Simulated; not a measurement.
Read the following structure.

```xyz
9
Lattice="3.1718 0.0000 0.0000 -1.5859 2.7468 0.0000 0.0000 0.0000 19.4965" Properties=species:S:1:pos:R:3 pbc="T T T"
W     1.5859    0.9156    6.4857
S     1.5859    0.9156    1.5512
S     0.0000    1.8312    4.9211
W     0.0000    1.8312   12.9845
S     0.0000    1.8312    8.0501
S     0.0000    0.0000   11.4199
W     0.0000    0.0000   19.4834
S     0.0000    0.0000   14.5489
S     1.5859    0.9156   17.9187
```

Q: What does this file describe?

A: The structure is one of WS$_{2}$. The structure has R3m (No. 160) symmetry and a rhombohedral (trigonal R) lattice. The cell has 9 atoms, namely 3 W, 6 S. The W atoms are each bonded to six S in a trigonal prismatic arrangement at 2.41 Å. Around each S lie three W in a trigonal pyramidal arrangement at 2.41 Å. Some metal-metal contacts may not be counted. The contacts within bonding distance build WS2 layers parallel to (001).

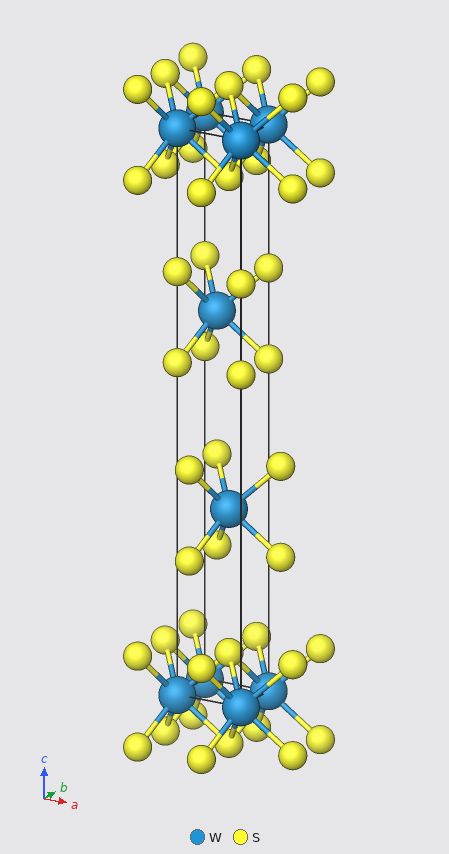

Drawn in the ball-and-stick manner and seen slightly off an axis. The frame is the conventional unit cell; atoms at its boundary are shown with their periodic copies. A few atoms beyond the faces are included.

The structure was taken from a structure based on an entry of the Crystallography Open Database. The cell was then strained or its atoms displaced on purpose. The program was used for an electronic-structure calculation on it.

Cost: the r2SCAN single point behind this (3 atoms in its input) took 18 s (wall time) on 4 threads of Arm Neoverse N1, with a peak memory of 0.56 GiB. Launch command: `dft run input.yaml --threads 4 --pin off --max-ram 3686MiB --backend cpu --events-out ev --progress --plain --runs-dir out`. The host was shared, and the program was a development build.
